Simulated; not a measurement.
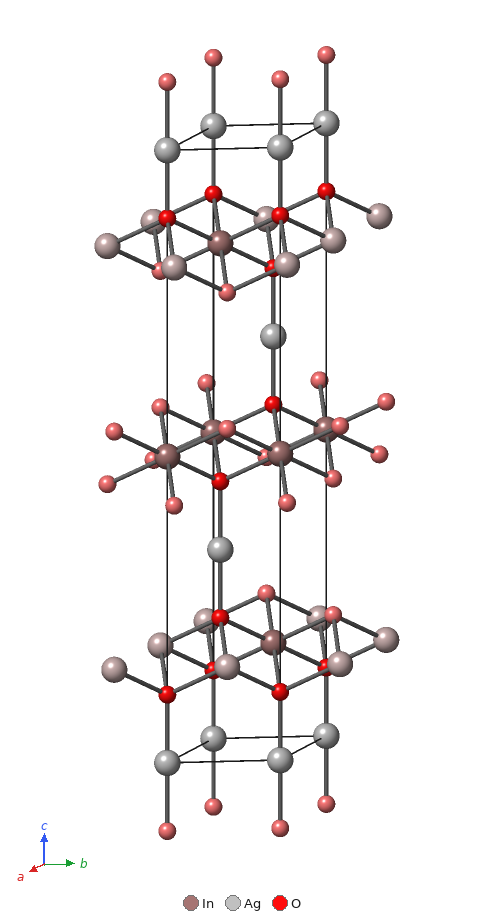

View slightly off an axis, drawn as a ball-and-stick model. One conventional unit cell is outlined, and atoms on its boundary appear in each equivalent place. Every bond is drawn to its end, so some atoms lie outside the box, in fainter colours.

InAgO₂, delafossite (3R) type, space group R-3m (No. 166), a = 3.368 Å, b = 3.368 Å, c = 18.693 Å, α = 90.00°, β = 90.00°, γ = 120.00°. The initial geometry was a structure based on an entry of the Crystallography Open Database. The cell was then strained or its atoms displaced on purpose. It was run through an electronic-structure code as a DFT input.

This one geometry was computed with an electronic-structure code (DFT, plane waves, PAW) at three levels of theory: PBE, HSE06 and r2SCAN. It was relaxed with r2SCAN and then strained.

Question: Which level gives the highest pressure at this volume, and what does that say about its equilibrium volume?

Answer: Highest: PBE (1.3 GPa), which points to the largest equilibrium volume. Lowest, with the smallest volume: HSE06 (-3.0 GPa) and r2SCAN (-3.2 GPa). Levels within 0.5 GPa of each other can't be told apart.

Question: How does the band gap change with the level of theory?

Answer: PBE: a gap of 0.30 eV, indirect; r2SCAN: a gap of 0.69 eV, indirect; HSE06: a gap of 1.57 eV, indirect.

Question: Collect the results in a table.

Answer:
| level | cutoff (eV) | k-mesh of the run's cell | gap (eV) | pressure (GPa) |
| --- | --- | --- | --- | --- |
| PBE | 420 | 10×10×10 | 0.30 | 1.3 |
| HSE06 | 420 | 6×6×6 | 1.57 | -3.0 |
| r2SCAN | 500 | 10×10×10 | 0.69 | -3.2 |

Gaps are taken on the k-mesh, the band path or extra points of each run.

Wall times with 4 atoms in the input: PBE single point, 6.7 s; r2SCAN single point, 13 s; HSE06 single point, 3.3 min. They ran on 4 threads of Arm Neoverse N1. Launch command: `dft run input.yaml --threads 4 --pin off --max-ram 3686MiB --backend cpu --events-out ev --progress --plain --runs-dir out`. This isn't a like-for-like benchmark. The hosts were shared, so the times are rough. The program was a development build.
